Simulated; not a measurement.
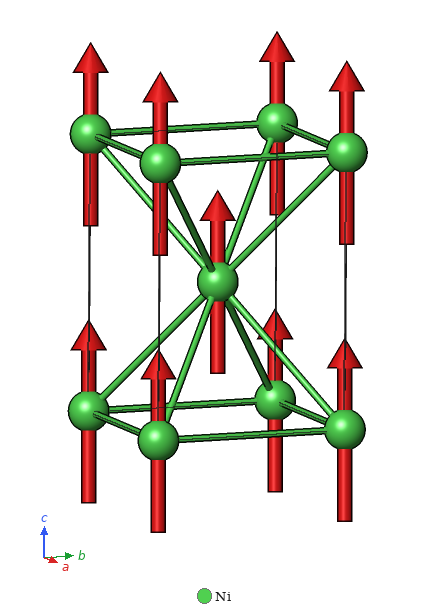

Ball-and-stick drawing of the structure, looking slightly off an axis. Lines trace the edges of the simulation cell. Arrows are the site magnetic moments above 0.25 μB; longer means larger, and red and blue are up and down (without spin-orbit coupling the axis itself is arbitrary).

This is the state reached for Ni. Method used: DFT PBEsol, scalar-relativistic, plane waves, PAW. It ran with a kinetic-energy cutoff of 420 eV, k-point mesh 22×22×16, Gaussian smearing of 0.1 eV, collinear spins.

### Describe the spin arrangement.

Ferromagnetic (within this cell). Site moments: 2 Ni +0.7 μB. The net spin moment of the whole cell is 1.3 μB.

Provenance: a structure as deposited in the Crystallography Open Database. The cell was then strained or its atoms displaced on purpose. An electronic-structure calculation with the program was run on it.

Time and hardware: the PBEsol single point behind this (2 atoms in its input) took 1.8 min of wall time on one thread of Intel Xeon 6975P-C (Granite Rapids), with a peak memory of 1.7 GiB. The host was shared with other jobs. The program was a development build.
